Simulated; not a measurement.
Zr9O16 (charge +1): geometry relaxation (part 1 of 3)

- system: Zr9O16 (defect cell, 25 atoms in the cell, total charge +1)
- method: DFT PBE, scalar-relativistic, plane waves, PAW, spin-polarised

The structure derives from a Materials Project entry. It belongs to a series of runs on one base structure; here: Zr interstitial, charge +1, atoms relaxed at the host's cell.

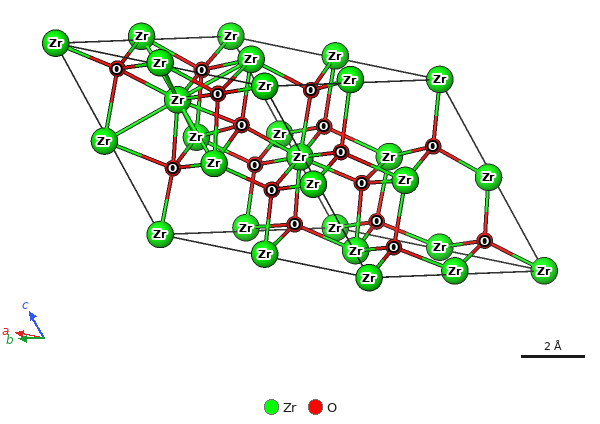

Fig. 1: The starting structure (ball-and-stick view of the cell of the calculation, seen at an oblique angle). An atom can appear more than once, as a periodic image.

Key numbers

| quantity | value |
| --- | --- |
| outcome | converged |
| electrons treated | 203 |
| free energy | −46786.8709 eV |
| Fermi energy | 15.351 eV |
| gap on the k-point mesh | 0.08 eV |
| net moment of the cell | 1.00 μB |
| integrated absolute moment | 1.04 μB |
| final volume | 267.78 Å³ |
| largest force (length of the vector) at the end | 0.007 eV/Å |
| hardware | 4 threads of Arm Neoverse V1, 24 GiB of memory available, shared host |
| wall time | 63 s (CPU time 4.1 min) |
| peak memory | 1.3 GiB |

The cell is charged and computed with a neutralising background, so its energy and pressure depend on the cell and aren't those of a real crystal. The mesh needn't hold the band edges, so the true gap of this method can differ. The k-point mesh may be coarse for a cell of this size, so the results may not be converged.

The input
```yaml
crystal:
  lattice:
    - [-5.1158283606, 5.1158283606, 0.0]
    - [-5.1158283606, 0.0, 5.1158283606]
    - [0.0, 5.1158283606, 5.1158283606]
  atoms:
    - { symbol: Zr, position: [1.0166690335, 1.008317742, 0.4849037649], spin: 0.077 }
    - { symbol: Zr, position: [0.4877034048, 1.0113704254, 0.4874897068] }
    - { symbol: Zr, position: [1.0129905477, 0.4861035892, 0.4874748894] }
    - { symbol: Zr, position: [1.0003131946, 0.9987218373, 0.0001312797] }
    - { symbol: Zr, position: [0.5003558513, 0.4987377012, 0.5001216287] }
    - { symbol: Zr, position: [0.4822118735, 1.0115270265, 0.0149400515], spin: 0.077 }
    - { symbol: Zr, position: [1.0171043977, 0.4811012657, 0.01323484], spin: 0.077 }
    - { symbol: Zr, position: [0.4888428646, 0.4854921127, 0.0126026014], spin: 0.077 }
    - { symbol: O, position: [0.870448379, 0.8594609642, 0.3708946043], spin: 0.077 }
    - { symbol: O, position: [0.3890456635, 0.8715312772, 0.3671876863] }
    - { symbol: O, position: [0.8731499253, 0.3874328461, 0.3715058384] }
    - { symbol: O, position: [0.8655646586, 0.87089995, 0.8928778669], spin: 0.077 }
    - { symbol: O, position: [0.3674214822, 0.3701116808, 0.388825972] }
    - { symbol: O, position: [0.3775011717, 0.8910574235, 0.8724285537], spin: 0.077 }
    - { symbol: O, position: [0.893673332, 0.3746371737, 0.8616163458], spin: 0.077 }
    - { symbol: O, position: [0.3717208565, 0.3657964071, 0.8728963595] }
    - { symbol: O, position: [0.6162527695, 0.6134151067, 0.1262085512], spin: 0.077 }
    - { symbol: O, position: [0.1363400243, 0.6261305524, 0.1157353494] }
    - { symbol: O, position: [0.6277145198, 0.1347500905, 0.1210378128] }
    - { symbol: O, position: [0.6070474813, 0.6175795852, 0.6473730033], spin: 0.077 }
    - { symbol: O, position: [0.1159457744, 0.1196758438, 0.1361187192] }
    - { symbol: O, position: [0.1282382774, 0.6391494186, 0.6149691229], spin: 0.077 }
    - { symbol: O, position: [0.6441281378, 0.1214338151, 0.6134284833], spin: 0.077 }
    - { symbol: O, position: [0.1212698901, 0.1143637372, 0.6275195815] }
    - { symbol: Zr, position: [0.7491805963, 0.749852432, 0.7520390368], spin: 0.077 }
  host:
    lattice:
      - [0.0, 2.5579141803, 2.5579141803]
      - [2.5579141803, 0.0, 2.5579141803]
      - [2.5579141803, 2.5579141803, 0.0]
    atoms:
      - { symbol: Zr, position: [0.0, 0.0, 0.0] }
      - { symbol: O, position: [0.25, 0.25, 0.25] }
      - { symbol: O, position: [0.75, 0.75, 0.75] }
total_charge: 1
basis:
  ecutwfc: 420
  xc_grid: 2
kpoints:
  mp_grid: { grid: [2, 2, 2], shift: [0.0, 0.0, 0.0] }
hamiltonian:
  xc: pbe
scf:
  occupations: { method: gaussian, width: 0.01 }
output:
  forces: true
  stress: false
  eigenvalues: true
  populations: true
  charged_corrections:
    defect_position: [0.75, 0.75, 0.75]
    epsilon: [[48.3206, 0.0, 0.0], [0.0, 48.3206, 0.0], [0.0, 0.0, 48.3206]]
  write_density: true
  write_potential: true
  elf: true
  volumetric_format: npy
magnetization:
  spin_polarized: true
relax:
  adjacent_minimum: "off"
  f_tol: 0.025
  max_steps: 45
```

Launched with:
```bash
dft run input.yaml --threads 4 --pin off --max-ram 10240MiB --backend cpu --events-out ev --progress --plain --runs-dir out
```

Log
```
Engine: dft, aarch64-unknown-linux-gnu
Pseudopotentials: kind: paw
Pseudopotential: Zr, paw, valence charge 12, recommended cutoff 420 eV (normal), Zr.paw
Pseudopotential: O, paw, valence charge 6, recommended cutoff 420 eV (normal), O.paw
Functional definition: PBE
  parameter kappa = 0.804
  parameter beta = 0.06672455060314922
  exchange = pbe_x(kappa = kappa, mu = beta*pi^2/3)
  correlation = pbe_c(beta = beta)
Crystal: 25 atoms, lattice volume = 267.780 Å³
Basis set: ecut = 420 eV, 5209 PW (Γ), exchange–correlation on 100×100×100 points (8 copies of the dense FFT grid, shifted against one another)
Bands: 128, of which v1, the nominal top of the filled ones, is band 102 counted from 1 (101 counted from 0)
Symmetry: 1 space group operations
Space group: P1 (ITA 1), of the structure as read, at distance tolerance 6.4e-5 Å
Magnetic group: BNS 1.1 (UNI 1), of the structure as read, at distance tolerance 6.4e-5 Å
k-points: 8
Non-local potential: Zr, projectors of the file, l = 0: 3, l = 1: 2, l = 2: 2, l = 3: 2
Non-local potential: O, projectors of the file, l = 0: 2, l = 1: 2, l = 2: 1
PAW form: soft (Blöchl's): semilocal exchange-correlation on the pseudo side does not see the compensation charge
PAW one-centre angular grid: Zr, 590 points (default); XC on 64 Gauss nodes
PAW one-centre angular grid: O, 110 points (default); XC on 64 Gauss nodes
Initial density: superposition of atomic densities (chi_scale 0.1, normalization cell, long waves kept (reshape's long-wave potential 0.07 eV rms))
Starting moments: Σ|m| = 1.001 μB on 13 of 25 sites
Initial wavefunctions: pseudopotential atomic-orbital guess
Functional: x = pbe(κ = 0.804, μ = 0.2195149727645171), c = pbe(β = 0.06672455060314922)
SCF iter   1: F=—  HF=-46771.447910 eV  |F-HF|=—  |Δ(HF+E_count)|=         —  Δρ=3.63e-2 (↑3.63e-2 ↓3.41e-2)  dr2=3.05e1  dr2_m=1.91e-2  M=0.694 μB ∫|m|=0.707 μB  β_m=0.30  ethr=3.10e-3  ⟨swp⟩=5.9  Hψ=7509  notcnv=0  defer=114
Mixer restart at iter 1: flushing history
preconditioner: auto → Kerker (q_TF=auto, 2.605 Å⁻¹)  [metal: Δε(μ)=0.005 eV  Ē_g=16.590 eV  σ=0.010 eV  W_gap=0.25  n_scr=64 (ndim 8)  ℏωp=30.4 eV  f_vac=0.000  D(μ)=29.07/eV (n_scr^D=410)]
spin=Collinear: Kerker preconditioning applied to the charge; magnetization (m = ρ↑ − ρ↓) channel mixes plain (no charge-response kernel on spin).
SCF iter   2: F=—  HF=-46776.399384 eV  |F-HF|=—  |Δ(HF+E_count)|=    4.95e0  Δρ=2.66e-2 (↑2.66e-2 ↓2.51e-2)  dr2=2.02e1  dr2_m=1.74e-2  M=0.751 μB ∫|m|=0.760 μB  β_m=0.65  ethr=3.10e-3  ⟨swp⟩=2.0  Hψ=2507  notcnv=0  defer=350
SCF iter   3: F=—  HF=-46786.773295 eV  |F-HF|=—  |Δ(HF+E_count)|=    1.04e1  Δρ=1.09e-2 (↑1.09e-2 ↓9.86e-3)  dr2=2.63e0  dr2_m=8.73e-3  M=1.000 μB ∫|m|=1.008 μB  β_m=0.71  ethr=3.10e-3  ⟨swp⟩=3.0  Hψ=3670  notcnv=0  defer=354
SCF iter   4: F=—  HF=-46786.225757 eV  |F-HF|=—  |Δ(HF+E_count)|=   5.48e-1  Δρ=6.05e-3 (↑6.05e-3 ↓5.28e-3)  dr2=4.28e-1  dr2_m=1.49e-3  M=1.000 μB ∫|m|=1.030 μB  β_m=0.85  ethr=1.29e-3  ⟨swp⟩=3.0  Hψ=3133  notcnv=0  defer=316
SCF iter   5: F=—  HF=-46786.742326 eV  |F-HF|=—  |Δ(HF+E_count)|=   5.17e-1  Δρ=3.41e-3 (↑3.26e-3 ↓3.41e-3)  dr2=1.34e-1  dr2_m=8.25e-4  M=1.000 μB ∫|m|=1.030 μB  β_m=0.81  ethr=2.11e-4  ⟨swp⟩=2.2  Hψ=3657  notcnv=0  defer=316
SCF iter   6: F=—  HF=-46786.736090 eV  |F-HF|=—  |Δ(HF+E_count)|=         —  Δρ=1.30e-3 (↑1.30e-3 ↓1.21e-3)  dr2=2.54e-2  dr2_m=2.03e-4  M=1.000 μB ∫|m|=1.035 μB  β_m=0.81  ethr=6.61e-5  ⟨swp⟩=2.0  Hψ=3202  notcnv=0  defer=316
Mixer restart at iter 6: flushing history
SCF iter   7: F=—  HF=-46786.753090 eV  |F-HF|=—  |Δ(HF+E_count)|=   1.70e-2  Δρ=7.02e-4 (↑6.85e-4 ↓7.02e-4)  dr2=9.12e-3  dr2_m=2.50e-5  M=1.000 μB ∫|m|=1.035 μB  β_m=0.90  ethr=1.25e-5  ⟨swp⟩=2.0  Hψ=3017  notcnv=0  defer=316
SCF iter   8: F=—  HF=-46786.755859 eV  |F-HF|=—  |Δ(HF+E_count)|=   2.77e-3  Δρ=5.45e-4 (↑5.43e-4 ↓5.45e-4)  dr2=4.34e-3  dr2_m=1.84e-6  M=1.000 μB ∫|m|=1.035 μB  β_m=0.88  ethr=4.49e-6  ⟨swp⟩=2.0  Hψ=3200  notcnv=0  defer=316
SCF iter   9: F=—  HF=-46786.756927 eV  |F-HF|=—  |Δ(HF+E_count)|=   1.07e-3  Δρ=1.87e-4 (↑1.87e-4 ↓1.78e-4)  dr2=3.59e-4  dr2_m=1.15e-6  M=1.000 μB ∫|m|=1.035 μB  β_m=0.94  ethr=2.14e-6  ⟨swp⟩=2.0  Hψ=3038  notcnv=0  defer=316
SCF iter  10: F=—  HF=-46786.757143 eV  |F-HF|=—  |Δ(HF+E_count)|=   2.16e-4  Δρ=7.91e-5 (↑7.54e-5 ↓7.91e-5)  dr2=5.54e-5  dr2_m=4.93e-7  M=1.000 μB ∫|m|=1.035 μB  β_m=0.87  ethr=1.77e-7  ⟨swp⟩=2.0  Hψ=3606  notcnv=0  defer=316
SCF iter  11: F=—  HF=-46786.757155 eV  |F-HF|=—  |Δ(HF+E_count)|=   1.16e-5  Δρ=2.91e-5 (↑2.54e-5 ↓2.91e-5)  dr2=6.35e-6  dr2_m=1.50e-7  M=1.000 μB ∫|m|=1.034 μB  β_m=0.88  ethr=2.73e-8  ⟨swp⟩=2.0  Hψ=3097  notcnv=0  defer=316
SCF iter  12: F=-46786.757160 eV  HF=-46786.757160 eV  |F-HF|=2.44e-7  |Δ(HF+E_count)|=   5.85e-6  Δρ=7.35e-6 (↑6.61e-6 ↓7.35e-6)  dr2=8.05e-7  dr2_m=9.18e-9  M=1.000 μB ∫|m|=1.034 μB  ethr=3.13e-9  ⟨swp⟩=16.2  Hψ=17932  notcnv=0
SCF 1 converged in 12 iterations: F = -46786.757160 eV  dr2 = 8.05e-7
  greatest PAW one-centre occupation: 0.996 electrons in one spin orbital (limit 2), on the Zr atom at site 24 (counted from 0), in its partial waves of l = 0
relax step   1: F+E_penalty+E_count = -46786.75716020 eV  Δ(F+E_penalty+E_count) = +0.000e0 eV  max|allowed force component| = 1.008e0 eV/Å  Δτ_max = 0.0000 Å  (12 SCF iters, dr2 threshold 1.56e-5 eV, accepted)
Initial density: handed on by an earlier stage of this run
Starting moments: Σ|m| = 1.001 μB on 13 of 25 sites; this step starts from the density that it was given
Initial wavefunctions: those handed on with the density
iter 1 solved again at ethr=3.14e-5 eV; its pass at ethr=3.10e-3 eV (dr2=6.37e-2 eV) is discarded
SCF iter   1: F=—  HF=-46786.824481 eV  |F-HF|=—  |Δ(HF+E_count)|=         —  Δρ=2.58e-3 (↑2.45e-3 ↓2.58e-3)  dr2=6.30e-2  dr2_m=1.18e-3  M=1.000 μB ∫|m|=1.033 μB  β_m=0.65  ethr=3.14e-5  ⟨swp⟩=2.0  Hψ=6416  notcnv=0  defer=308
preconditioner: auto → Resta (q_TF=auto, 2.605 Å⁻¹)  ε∞=4.2  [insulator: Δε(μ)=0.012 eV  Ē_g=17.203 eV  σ=0.010 eV  W_gap=0.61  n_scr=64 (ndim 8)  ℏωp=30.9 eV  f_vac=0.024  D(μ)=13.51/eV (n_scr^D=136)  ε∞_Penn≈4.2]
spin=Collinear: Resta preconditioning applied to the charge; magnetization (m = ρ↑ − ρ↓) channel mixes plain (no charge-response kernel on spin).
SCF iter   2: F=—  HF=-46786.842815 eV  |F-HF|=—  |Δ(HF+E_count)|=   1.83e-2  Δρ=1.28e-3 (↑1.05e-3 ↓1.28e-3)  dr2=9.84e-3  dr2_m=5.27e-4  M=1.000 μB ∫|m|=1.033 μB  β_m=0.51  ethr=3.10e-5  ⟨swp⟩=2.6  Hψ=2996  notcnv=0  defer=308
SCF iter   3: F=—  HF=-46786.842813 eV  |F-HF|=—  |Δ(HF+E_count)|=   1.65e-6  Δρ=6.74e-4 (↑4.74e-4 ↓6.74e-4)  dr2=2.33e-3  dr2_m=2.06e-4  M=1.000 μB ∫|m|=1.034 μB  β_m=0.59  ethr=4.85e-6  ⟨swp⟩=2.0  Hψ=3203  notcnv=0  defer=308
SCF iter   4: F=—  HF=-46786.842771 eV  |F-HF|=—  |Δ(HF+E_count)|=   4.22e-5  Δρ=1.62e-4 (↑1.46e-4 ↓1.62e-4)  dr2=2.07e-4  dr2_m=1.39e-5  M=1.000 μB ∫|m|=1.034 μB  β_m=0.66  ethr=1.15e-6  ⟨swp⟩=2.0  Hψ=3562  notcnv=0  defer=308
SCF iter   5: F=—  HF=-46786.843107 eV  |F-HF|=—  |Δ(HF+E_count)|=   3.36e-4  Δρ=6.19e-5 (↑5.46e-5 ↓6.19e-5)  dr2=3.02e-5  dr2_m=2.27e-6  M=1.000 μB ∫|m|=1.034 μB  β_m=0.79  ethr=1.02e-7  ⟨swp⟩=2.0  Hψ=3538  notcnv=0  defer=308
SCF iter   6: F=-46786.843139 eV  HF=-46786.843147 eV  |F-HF|=8.25e-6  |Δ(HF+E_count)|=   4.05e-5  Δρ=3.42e-5 (↑3.42e-5 ↓3.28e-5)  dr2=1.21e-5  dr2_m=1.23e-7  M=1.000 μB ∫|m|=1.034 μB  ethr=1.49e-8  ⟨swp⟩=15.6  Hψ=17663  notcnv=0
SCF 2 converged in 6 iterations: F = -46786.843139 eV  dr2 = 1.21e-5
relax step   2: F+E_penalty+E_count = -46786.84313884 eV  Δ(F+E_penalty+E_count) = -8.598e-2 eV  max|allowed force component| = 3.411e-1 eV/Å  Δτ_max = 0.0473 Å  (6 SCF iters, dr2 threshold 6.35e-5 eV, accepted)
SCF iter   1: F=—  HF=-46786.861536 eV  |F-HF|=—  |Δ(HF+E_count)|=         —  Δρ=3.36e-3 (↑3.36e-3 ↓3.29e-3)  dr2=6.87e-2  dr2_m=6.39e-4  M=1.000 μB ∫|m|=1.037 μB  β_m=0.65  ethr=1.10e-3  ⟨swp⟩=3.1  Hψ=3816  notcnv=0  defer=324
preconditioner: auto → Resta (q_TF=auto, 2.605 Å⁻¹)  ε∞=4.2  [insulator: Δε(μ)=0.106 eV  Ē_g=17.162 eV  σ=0.010 eV  W_gap=1.00  n_scr=64 (ndim 8)  ℏωp=30.9 eV  f_vac=0.025  D(μ)=0.00/eV (n_scr^D=0)  ε∞_Penn≈4.2]
spin=Collinear: Resta preconditioning applied to the charge; magnetization (m = ρ↑ − ρ↓) channel mixes plain (no charge-response kernel on spin).
SCF iter   2: F=—  HF=-46786.866315 eV  |F-HF|=—  |Δ(HF+E_count)|=   4.78e-3  Δρ=1.59e-3 (↑1.59e-3 ↓1.56e-3)  dr2=1.66e-2  dr2_m=1.21e-4  M=1.000 μB ∫|m|=1.038 μB  β_m=0.65  ethr=3.38e-5  ⟨swp⟩=2.0  Hψ=2468  notcnv=0  defer=324
SCF iter   3: F=—  HF=-46786.868260 eV  |F-HF|=—  |Δ(HF+E_count)|=   1.95e-3  Δρ=3.84e-4 (↑3.80e-4 ↓3.84e-4)  dr2=1.13e-3  dr2_m=5.63e-7  M=1.000 μB ∫|m|=1.038 μB  β_m=0.62  ethr=8.19e-6  ⟨swp⟩=2.0  Hψ=3093  notcnv=0  defer=324
SCF iter   4: F=—  HF=-46786.868272 eV  |F-HF|=—  |Δ(HF+E_count)|=   1.19e-5  Δρ=1.42e-4 (↑1.42e-4 ↓1.41e-4)  dr2=1.44e-4  dr2_m=4.07e-7  M=1.000 μB ∫|m|=1.038 μB  β_m=0.66  ethr=5.58e-7  ⟨swp⟩=2.0  Hψ=3099  notcnv=0  defer=324
SCF iter   5: F=—  HF=-46786.868375 eV  |F-HF|=—  |Δ(HF+E_count)|=   1.03e-4  Δρ=4.47e-5 (↑4.47e-5 ↓4.40e-5)  dr2=1.63e-5  dr2_m=5.78e-8  M=1.000 μB ∫|m|=1.038 μB  β_m=0.78  ethr=7.10e-8  ⟨swp⟩=2.0  Hψ=2840  notcnv=0  defer=324
SCF iter   6: F=—  HF=-46786.868407 eV  |F-HF|=—  |Δ(HF+E_count)|=   3.17e-5  Δρ=2.08e-5 (↑2.08e-5 ↓2.07e-5)  dr2=4.53e-6  dr2_m=5.46e-9  M=1.000 μB ∫|m|=1.038 μB  β_m=0.81  ethr=8.04e-9  ⟨swp⟩=2.0  Hψ=3127  notcnv=0  defer=324
SCF iter   7: F=-46786.868409 eV  HF=-46786.868410 eV  |F-HF|=5.03e-7  |Δ(HF+E_count)|=   3.28e-6  Δρ=9.80e-6 (↑9.80e-6 ↓9.60e-6)  dr2=1.13e-6  dr2_m=6.45e-10  M=1.000 μB ∫|m|=1.038 μB  ethr=2.23e-9  ⟨swp⟩=15.3  Hψ=16922  notcnv=0
SCF 3 converged in 7 iterations: F = -46786.868409 eV  dr2 = 1.13e-6
relax step   3: F+E_penalty+E_count = -46786.86840929 eV  Δ(F+E_penalty+E_count) = -2.527e-2 eV  max|allowed force component| = 5.293e-2 eV/Å  Δτ_max = 0.0684 Å  (7 SCF iters, dr2 threshold 7.27e-6 eV, accepted)
```
